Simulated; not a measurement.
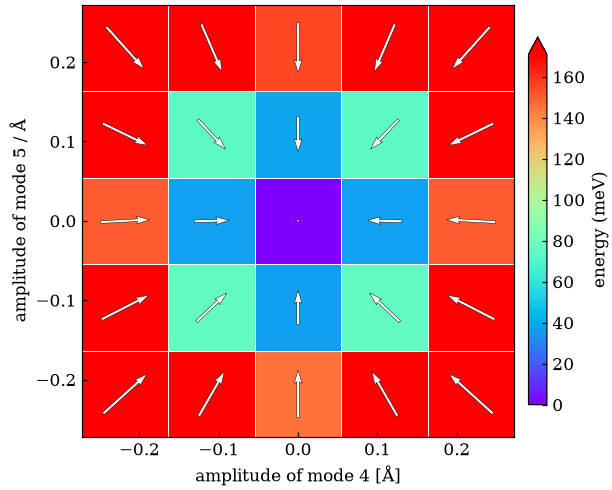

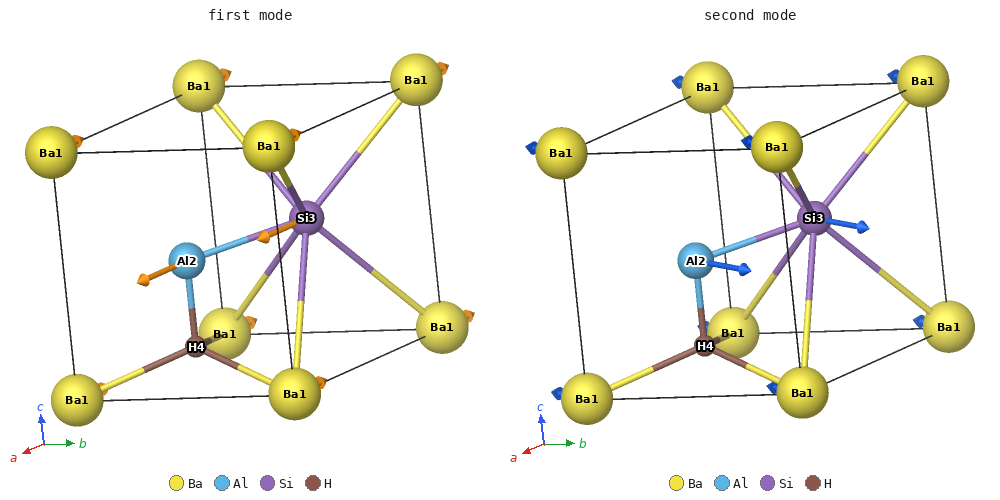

Energy landscape of BaAlSiH (P3m1, No. 156; 4 atoms in the cell). The energy is mapped over two normal modes frozen in (zone-centre modes of the 4-atom cell of this scan). First axis: amplitude of mode 4 (149 cm⁻¹), largest displacement. Second axis: amplitude of mode 5 (149 cm⁻¹), largest displacement. Nothing is relaxed (the cell and all other modes fixed). The grid has 5 × 5 points; 15 points were computed and 10 follow by symmetry. Points are written as (first, second). Energies: meV per cell, counted from the lowest grid point. All numbers below come from DFT LDA, scalar-relativistic, plane waves, PAW. Settings: cutoff 520 eV, k-mesh 9×9×6 in the order of the run's cell vectors, gaussian smearing 0.05 eV, no spin polarisation.

The picture shows one coloured cell a grid point, arrows along the force (downhill), their lengths compressed, one colour for all values above the top of the scale. The second picture is the structure at the lowest point

### Describe this landscape.

The lowest grid point is at (0.000 Å, 0.000 Å). It is the only kind of minimum in the scanned range. The highest grid point, (−0.218 Å, −0.218 Å), lies 310 meV above the lowest.

The input of one point:

```yaml
crystal:
  lattice:
    - [4.267332263, 0.0, 0.0]
    - [-2.1336661315, 3.6956181461, 0.0]
    - [0.0, 0.0, 5.0152611592]
  atoms:
    - { symbol: Ba, position: [0.0, 0.0, 0.0051779603] }
    - { symbol: Al, position: [0.6666666667, 0.3333333333, 0.4699330078] }
    - { symbol: Si, position: [0.3333333333, 0.6666666667, 0.5443442689] }
    - { symbol: H, position: [0.6666666667, 0.3333333333, 0.123445763] }
basis:
  ecutwfc: 520.0
kpoints:
  mp_grid: { grid: [9, 9, 6] }
hamiltonian:
  xc: lda
scf:
  occupations: { method: gaussian, width: 0.05 }
output:
  forces: true
  stress: true
  eigenvalues: true
  write_density: true
  write_potential: true
  elf: true
  volumetric_format: npy
```

Time for the 15 points that were run: 18 min on 1 thread of Intel(R) Xeon(R) Processor @ 2.50GHz (Skylake/Cascade Lake) (shared host).
